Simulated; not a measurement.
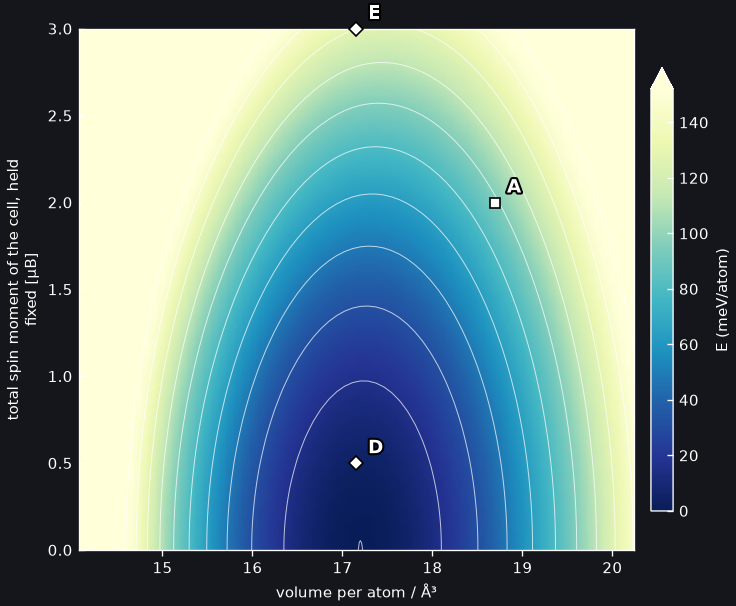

Ti3Al (P-6m2, No. 187; 4 atoms in the cell). The energy is mapped over volume and a fixed ferromagnetic moment. First axis: volume per atom. Second axis: total spin moment of the cell, held fixed. Nothing is relaxed (shape and fractional coordinates fixed). The scan uses a 5 × 7 grid. Points are written as (first, second). Energies: meV/atom, counted from the lowest grid point. The moment is held fixed and parallel; antiferromagnetic orders weren't tried. Theory: DFT PBE, scalar-relativistic, plane waves, PAW. Settings: cutoff 520 eV, k-mesh 18×18×6 in the order of the run's cell vectors, gaussian smearing 0.15 eV.

In the figure: a smooth colour map with a few white contour lines, one colour for all values above the top of the scale, lettered points. Between grid points the surface is interpolated.

Question: Is E the lowest point of the computed grid?

Answer: No. E lies 128 meV/atom above the lowest grid point, which is at (17.16 Å³, 0.0 μB).

Question: Rank the lettered points by energy, lowest first.

Answer: D (4.4 meV/atom), A (94 meV/atom), E (128 meV/atom).

PAW datasets: the set soft_1.

A run of the calculation behind this (4 atoms in its input) took 16 min of wall time on 4 threads of Intel Xeon Platinum 8375C (Ice Lake). The command was `dft run input.yaml --threads 4 --pin off --max-ram 8192MiB --backend cpu --events-out ev --progress --plain --runs-dir out`. The host was shared with other jobs. The program was a development build.
